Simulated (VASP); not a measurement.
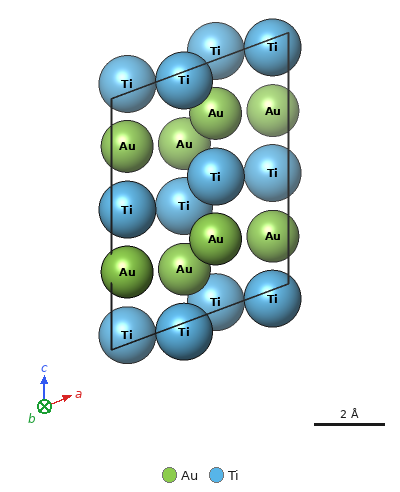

Fig. 1: The structure as given in the input (spheres-only view of the reduced cell, along the b axis). An atom can appear more than once, as a periodic image.

Core levels calculation of TiAu (part 1 of 3)

The run: core levels calculation of TiAu (Pmma, 16 atoms in the cell). Method and program: Kohn-Sham DFT of a periodic cell, PBEsol, VASP PAW PBE potentials, recommended, no spin polarisation (VASP 6.6.1).

The structure derives from a Materials Project entry.

### OSZICAR
```
N       E                     dE             d eps       ncg     rms          rms(c)
DAV:   1     0.178575442632E+04    0.17858E+04   -0.64551E+04 10252   0.137E+03
DAV:   2     0.498191674396E+01   -0.17808E+04   -0.17158E+04 10219   0.461E+02
DAV:   3    -0.234486124498E+03   -0.23947E+03   -0.23046E+03 13939   0.156E+02
DAV:   4    -0.262351079701E+03   -0.27865E+02   -0.27414E+02 15112   0.462E+01
DAV:   5    -0.264203358702E+03   -0.18523E+01   -0.18438E+01 14768   0.105E+01    0.565E+01
RMM:   6    -0.248270238648E+03    0.15933E+02   -0.50117E+01 11577   0.273E+01    0.172E+01
RMM:   7    -0.249563526386E+03   -0.12933E+01   -0.21799E+01 14725   0.112E+01    0.127E+01
RMM:   8    -0.248589271224E+03    0.97426E+00   -0.40695E+00 16137   0.573E+00    0.768E+00
RMM:   9    -0.248585147643E+03    0.41236E-02   -0.13919E+00 16470   0.410E+00    0.631E+00
RMM:  10    -0.248549335472E+03    0.35812E-01   -0.89808E-01 16458   0.299E+00    0.504E+00
RMM:  11    -0.248429855071E+03    0.11948E+00   -0.47885E-01 16230   0.200E+00    0.104E+00
RMM:  12    -0.248427596207E+03    0.22589E-02   -0.19040E-01 17766   0.120E+00    0.447E-01
RMM:  13    -0.248436081160E+03   -0.84850E-02   -0.12093E-01 18429   0.673E-01    0.260E-01
RMM:  14    -0.248438124621E+03   -0.20435E-02   -0.36852E-02 17967   0.505E-01    0.106E-01
RMM:  15    -0.248441690218E+03   -0.35656E-02   -0.38169E-02 19921   0.330E-01    0.619E-02
RMM:  16    -0.248442966947E+03   -0.12767E-02   -0.14768E-02 19590   0.242E-01    0.308E-02
RMM:  17    -0.248444386837E+03   -0.14199E-02   -0.15053E-02 19993   0.188E-01    0.364E-02
RMM:  18    -0.248444847020E+03   -0.46018E-03   -0.55291E-03 19337   0.155E-01    0.785E-03
RMM:  19    -0.248445495479E+03   -0.64846E-03   -0.68468E-03 19946   0.124E-01    0.405E-03
RMM:  20    -0.248445731850E+03   -0.23637E-03   -0.26849E-03 19247   0.981E-02    0.619E-03
RMM:  21    -0.248446014455E+03   -0.28260E-03   -0.30133E-03 19155   0.828E-02    0.840E-03
RMM:  22    -0.248446148506E+03   -0.13405E-03   -0.15022E-03 19040   0.690E-02    0.134E-02
RMM:  23    -0.248446287278E+03   -0.13877E-03   -0.14968E-03 18841   0.587E-02    0.166E-02
RMM:  24    -0.248446363657E+03   -0.76379E-04   -0.86068E-04 18735   0.501E-02    0.188E-02
RMM:  25    -0.248446436161E+03   -0.72504E-04   -0.80424E-04 18508   0.432E-02    0.193E-02
RMM:  26    -0.248446483183E+03   -0.47021E-04   -0.51715E-04 18095   0.372E-02    0.220E-02
RMM:  27    -0.248446521501E+03   -0.38318E-04   -0.44571E-04 17790   0.324E-02    0.209E-02
RMM:  28    -0.248446548311E+03   -0.26810E-04   -0.31210E-04 17289   0.282E-02    0.208E-02
RMM:  29    -0.248446567831E+03   -0.19520E-04   -0.26111E-04 17982   0.259E-02    0.165E-02
RMM:  30    -0.248446584264E+03   -0.16433E-04   -0.19641E-04 14934   0.219E-02    0.160E-02
RMM:  31    -0.248446597445E+03   -0.13182E-04   -0.15042E-04 15041   0.195E-02    0.162E-02
RMM:  32    -0.248446608302E+03   -0.10857E-04   -0.12315E-04 15284   0.178E-02    0.166E-02
RMM:  33    -0.248446616159E+03   -0.78566E-05   -0.96188E-05 14596   0.162E-02    0.162E-02
RMM:  34    -0.248446622913E+03   -0.67545E-05   -0.78896E-05 14080   0.148E-02    0.162E-02
RMM:  35    -0.248446628037E+03   -0.51239E-05   -0.63227E-05 14279   0.137E-02    0.158E-02
RMM:  36    -0.248446632058E+03   -0.40209E-05   -0.52234E-05 13852   0.128E-02    0.153E-02
RMM:  37    -0.248446634593E+03   -0.25352E-05   -0.42036E-05 14503   0.121E-02    0.137E-02
RMM:  38    -0.248446637310E+03   -0.27170E-05   -0.35186E-05 13178   0.110E-02    0.134E-02
RMM:  39    -0.248446639595E+03   -0.22848E-05   -0.27770E-05 12637   0.102E-02    0.134E-02
RMM:  40    -0.248446641255E+03   -0.16605E-05   -0.23792E-05 12698   0.987E-03    0.130E-02
RMM:  41    -0.248446642725E+03   -0.14691E-05   -0.19971E-05 12741   0.922E-03    0.128E-02
RMM:  42    -0.248446644047E+03   -0.13223E-05   -0.16278E-05 11718   0.870E-03    0.129E-02
RMM:  43    -0.248446644938E+03   -0.89158E-06   -0.14141E-05 12665   0.840E-03    0.125E-02
RMM:  44    -0.248446646074E+03   -0.11359E-05   -0.11803E-05 11933   0.803E-03    0.129E-02
RMM:  45    -0.248446645906E+03    0.16807E-06   -0.10539E-05 13399   0.815E-03    0.112E-02
RMM:  46    -0.248446645427E+03    0.47899E-06   -0.13493E-05 14353   0.902E-03    0.713E-03
RMM:  47    -0.248446645737E+03   -0.31000E-06   -0.79781E-06 11198   0.722E-03
   1 F= -.24844665E+03 E0= -.24843860E+03  d E =-.241369E-01
```

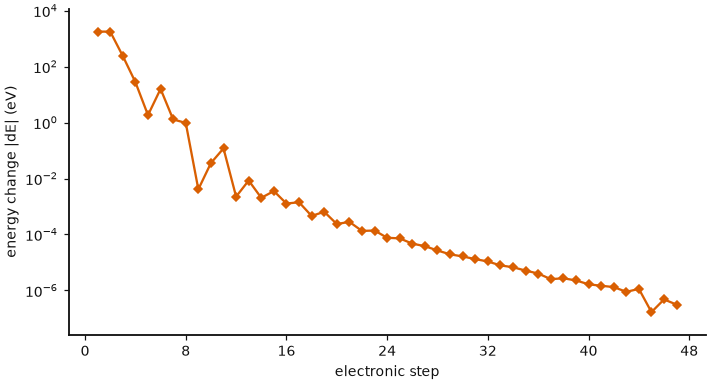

Fig. 2: Convergence of the self-consistent field: energy change |dE| against the electronic step. It takes 47 electronic steps. The density is held fixed in the first few steps, and dE rises again when its update begins.

### Parts of OUTCAR
```
PREC = Accurate
   ENCUT = 300
   EDIFF = 1E-6
   ISMEAR = 1
   LREAL = F
   LASPH = T
   NELM = 80
   ISIF = 2
   GGA = PS
   NELECT = 185.0

 ion  position               nearest neighbor table
   1  0.412  0.287  0.375-  13 2.83  14 2.83  15 2.83  16 2.83   9 2.86  11 2.86   5 2.89   8 2.89
                            12 2.90  10 2.90   3 2.96   3 2.96
   2  0.912  0.787  0.375-  13 2.83  14 2.83  16 2.83  15 2.83  10 2.86  12 2.86   6 2.89   7 2.89
                            11 2.90   9 2.90   4 2.96   4 2.96
   3  0.912  0.287  0.875-  13 2.83  15 2.83  16 2.83  14 2.83   9 2.86  11 2.86   7 2.89   6 2.89
                            10 2.90  12 2.90   1 2.96   1 2.96
   4  0.412  0.787  0.875-  14 2.83  15 2.83  16 2.83  13 2.83  10 2.86  12 2.86   8 2.89   5 2.89
                             9 2.90  11 2.90   2 2.96   2 2.96
   5  0.588  0.713  0.625-  10 2.83  11 2.83  12 2.83   9 2.83  15 2.86  13 2.86   1 2.89   4 2.89
                            16 2.90  14 2.90   7 2.96   7 2.96
   6  0.088  0.213  0.625-   9 2.83  11 2.83  12 2.83  10 2.83  16 2.86  14 2.86   2 2.89   3 2.89
                            13 2.90  15 2.90   8 2.96   8 2.96
   7  0.088  0.713  0.125-   9 2.83  10 2.83  12 2.83  11 2.83  15 2.86  13 2.86   3 2.89   2 2.89
                            16 2.90  14 2.90   5 2.96   5 2.96
   8  0.588  0.213  0.125-   9 2.83  10 2.83  11 2.83  12 2.83  16 2.86  14 2.86   4 2.89   1 2.89
                            13 2.90  15 2.90   6 2.96   6 2.96
   9  0.410  0.535  0.125-   5 2.83   7 2.83   8 2.83   6 2.83   1 2.86   3 2.86   2 2.90   4 2.90
                            15 2.91  14 2.91
  10  0.910  0.035  0.125-   6 2.83   7 2.83   8 2.83   5 2.83   2 2.86   4 2.86   3 2.90   1 2.90
                            16 2.91  13 2.91
  11  0.910  0.535  0.625-   5 2.83   6 2.83   7 2.83   8 2.83   1 2.86   3 2.86   2 2.90   4 2.90
                            16 2.91  13 2.91
  12  0.410  0.035  0.625-   5 2.83   6 2.83   8 2.83   7 2.83   2 2.86   4 2.86   3 2.90   1 2.90
                            15 2.91  14 2.91
  13  0.090  0.465  0.375-   1 2.83   2 2.83   4 2.83   3 2.83   7 2.86   5 2.86   6 2.90   8 2.90
                            10 2.91  11 2.91
  14  0.590  0.965  0.375-   1 2.83   2 2.83   3 2.83   4 2.83   8 2.86   6 2.86   5 2.90   7 2.90
                             9 2.91  12 2.91
  15  0.590  0.465  0.875-   2 2.83   3 2.83   4 2.83   1 2.83   7 2.86   5 2.86   8 2.90   6 2.90
                             9 2.91  12 2.91
  16  0.090  0.965  0.875-   1 2.83   3 2.83   4 2.83   2 2.83   8 2.86   6 2.86   7 2.90   5 2.90
                            10 2.91  11 2.91

  LATTYP: Found a body centered orthorhombic cell.
 ALAT       =     5.9103888000
 B/A-ratio  =     1.5616811435
 C/A-ratio  =     1.6741751406

  Lattice vectors:

 A1 = (   4.6150713700,   2.9551944000,   4.9475130000)
 A2 = (  -4.6150713700,  -2.9551944000,   4.9475130000)
 A3 = (   4.6150713700,  -2.9551944000,  -4.9475130000)

Analysis of symmetry for initial positions (statically):
=====================================================================
 Subroutine PRICEL returns:
 Original cell was already a primitive cell.

 Routine SETGRP: Setting up the symmetry group for a
 body centered orthorhombic supercell.

 Subroutine GETGRP returns: Found  4 space group operations
 (whereof  1 operations were pure point group operations)
 out of a pool of  8 trial point group operations.

The static configuration has the point symmetry C_1 .
 The point group associated with its full space group is C_2v.

Analysis of symmetry for dynamics (positions and initial velocities):
=====================================================================
 Subroutine PRICEL returns:
 Original cell was already a primitive cell.

 Routine SETGRP: Setting up the symmetry group for a
 body centered orthorhombic supercell.

 Subroutine GETGRP returns: Found  4 space group operations
 (whereof  1 operations were pure point group operations)
 out of a pool of  8 trial point group operations.

The dynamic configuration has the point symmetry C_1 .
 The point group associated with its full space group is C_2v.

 Subroutine INISYM returns: Found  4 space group operations
 (whereof  1 operations are pure point group operations),
 and found     1 'primitive' translations

----------------------------------------------------------------------------------------

                                     Primitive cell

  volume of cell :     269.9053

  direct lattice vectors                    reciprocal lattice vectors
    -4.615071370  2.955194400  4.947513000     0.000000000  0.169193607  0.101060876
     4.615071370 -2.955194400  4.947513000     0.108340686  0.000000000  0.101060876
     4.615071370  2.955194400 -4.947513000     0.108340686  0.169193607  0.000000000

  length of vectors
     7.383084896  7.383084896  7.383084896     0.197078100  0.148158716  0.200908390

  position of ions in fractional coordinates (direct lattice)
     0.412055240  0.287055240  0.375000000
     0.912055240  0.787055240  0.375000000
     0.912055240  0.287055240  0.875000000
     0.412055240  0.787055240  0.875000000
     0.587944760  0.712944760  0.625000000
     0.087944760  0.212944760  0.625000000
     0.087944760  0.712944760  0.125000000
     0.587944760  0.212944760  0.125000000
     0.410095255  0.535095255  0.125000000
     0.910095255  0.035095255  0.125000000
     0.910095255  0.535095255  0.625000000
     0.410095255  0.035095255  0.625000000
     0.089904745  0.464904745  0.375000000
     0.589904745  0.964904745  0.375000000
     0.589904745  0.464904745  0.875000000
     0.089904745  0.964904745  0.875000000

  ion indices of the primitive-cell ions
   primitive index   ion index
                 1           1
                 2           2
                 3           3
                 4           4
                 5           5
                 6           6
                 7           7
                 8           8
                 9           9
                10          10
                11          11
                12          12
                13          13
                14          14
                15          15
                16          16

----------------------------------------------------------------------------------------

 KPOINTS: Automatic mesh

Automatic generation of k-mesh.
 Grid dimensions read from file:
 generate k-points for:    6    6    6

 Generating k-lattice:

  Cartesian coordinates                     Fractional coordinates (reciprocal lattice)
     0.000000000  0.028198935  0.016843479     0.166666667  0.000000000  0.000000000
     0.018056781  0.000000000  0.016843479     0.000000000  0.166666667  0.000000000
     0.018056781  0.028198935  0.000000000     0.000000000  0.000000000  0.166666667

  Length of vectors
     0.032846350  0.024693119  0.033484732

  Shift w.r.t. Gamma in fractional coordinates (k-lattice)
     0.000000000  0.000000000  0.000000000

 Subroutine IBZKPT returns following result:
 ===========================================

 Found     46 irreducible k-points:

 Following reciprocal coordinates:
            Coordinates               Weight
  0.000000  0.000000  0.000000      1.000000
  0.166667  0.000000 -0.000000      4.000000
  0.333333  0.000000  0.000000      4.000000
  0.500000  0.000000  0.000000      2.000000
  0.000000  0.166667  0.000000      4.000000
  0.166667  0.166667  0.000000      8.000000
  0.333333  0.166667 -0.000000      8.000000
  0.500000  0.166667  0.000000      8.000000
 -0.333333  0.166667  0.000000      8.000000
 -0.166667  0.166667  0.000000      4.000000
  0.000000  0.333333 -0.000000      4.000000
  0.166667  0.333333 -0.000000      8.000000
  0.333333  0.333333  0.000000      8.000000
  0.500000  0.333333  0.000000      8.000000
 -0.333333  0.333333 -0.000000      4.000000
 -0.166667  0.333333 -0.000000      8.000000
  0.000000  0.500000  0.000000      2.000000
  0.166667  0.500000  0.000000      8.000000
  0.333333  0.500000  0.000000      8.000000
  0.500000  0.500000  0.000000      2.000000
  0.166667  0.166667  0.166667      8.000000
  0.333333  0.166667  0.166667      4.000000
 -0.166667  0.166667  0.166667      2.000000
  0.166667  0.333333  0.166667      4.000000
 [... further k-points ...]
   k-points           NKPTS =     46   k-points in BZ     NKDIM =     46   number of bands    NBANDS=    111
   number of dos      NEDOS =    301   number of ions     NIONS =     16
   total plane-waves  NPLWV =  74088
   dimension x,y,z NGX =    42 NGY =   42 NGZ =   42
   dimension x,y,z NGXF=    84 NGYF=   84 NGZF=   84
   ions per type =               1   7   8
   NGX,Y,Z   is equivalent  to a cutoff of   9.46,  9.46,  9.46 a.u.
   NGXF,Y,Z  is equivalent  to a cutoff of  18.91, 18.91, 18.91 a.u.
 SYSTEM =  unknown system
   PREC   = accura    normal or accurate (medium, high low for compatibility)
   ISTART =      0    job   : 0-new  1-cont  2-samecut
   ICHARG =      2    charge: 1-file 2-atom 10-const
   ISPIN  =      1    spin polarized calculation?
   LNONCOLLINEAR =      F non collinear calculations
   LSORBIT =      F    spin-orbit coupling
   LASPH  =      T    aspherical Exc in radial PAW
   ENCUT  =  300.0 eV  22.05 Ry    4.70 a.u.  10.43 10.43 10.43*2*pi/ulx,y,z
   NELM   =     80;   NELMIN=  2; NELMDL= -5     # of ELM steps
   EDIFF  = 0.1E-05   stopping-criterion for ELM
   LREAL  =      F    real-space projection
   EDIFFG = 0.1E-04   stopping-criterion for IOM
   NSW    =      0    number of steps for IOM
   IBRION =     -1    ionic relax: 0-MD 1-quasi-New 2-CG
   NFREE  =      0    steps in history (QN), initial steepest desc. (CG)
   ISIF   =      2    stress and relaxation
   ISYM   =      2    0-nonsym 1-usesym 2-fastsym
   POTIM  = 0.5000    time-step for ionic-motion
   TEBEG  =    0.0;   TEEND  =   0.0 temperature during run
   PSTRESS=    0.0 pullay stress
   NELECT =     185.0000    total number of electrons
   NUPDOWN=      -1.0000    fix difference up-down
   EMIN   =  10.00;   EMAX   =-10.00  energy-range for DOS
   EFERMI =   0.00;   METHOD = LEGACY
   ISMEAR =     1;   SIGMA  =   0.10  broadening in eV -4-tet -1-fermi 0-gaus
   EFERMI_NEDOS =   21; number of points for ismear=-14 and -15
   IALGO  =     68    algorithm
   IMIX   =      4    mixing-type and parameters
     AMIX     =   0.40;   BMIX     =  1.00
     AMIX_MAG =   1.60;   BMIX_MAG =  1.00
  volume/ion in A,a.u.               =      16.87       113.84
  Fermi-wavevector in a.u.,A,eV,Ry     =   1.443427  2.727682 28.347501  2.083483
  Thomas-Fermi vector in A             =   2.561836
   LORBIT       =      0    0 simple, 1 ext, 2 COOP (PROOUT), +10 PAW based schemes
   GGA     = PS    functional components
   LHFCALC =     F    Hartree Fock is set to
   AEXX    =    0.0000 exact exchange contribution
   IVDW    =     0    specifies the selected vdW correction
   LEPSILON=     F    determine dielectric tensor
   LRPA    =     F    only Hartree local field effects (RPA)
 non-spin polarized calculation
 RMM-DIIS sequential band-by-band and
 Methfessel and Paxton  Order N= 1 SIGMA  =   0.10
  energy-cutoff  :      300.00
  volume of cell :      269.91
 maximum number of plane-waves:      3205
 NGX is ok and might be reduce to    42
   NGX = 21   NGY = 21   NGZ = 21

 number of electron     184.9999942 magnetization
```

The VASP run behind this (16 atoms in its input) took 16 min of wall time on 4 MPI ranks of Intel Xeon Platinum 8488C (Sapphire Rapids). Launch command: `mpirun -np 4 vasp_std > vasp.out`. The host was shared with other jobs, which can slow a run.
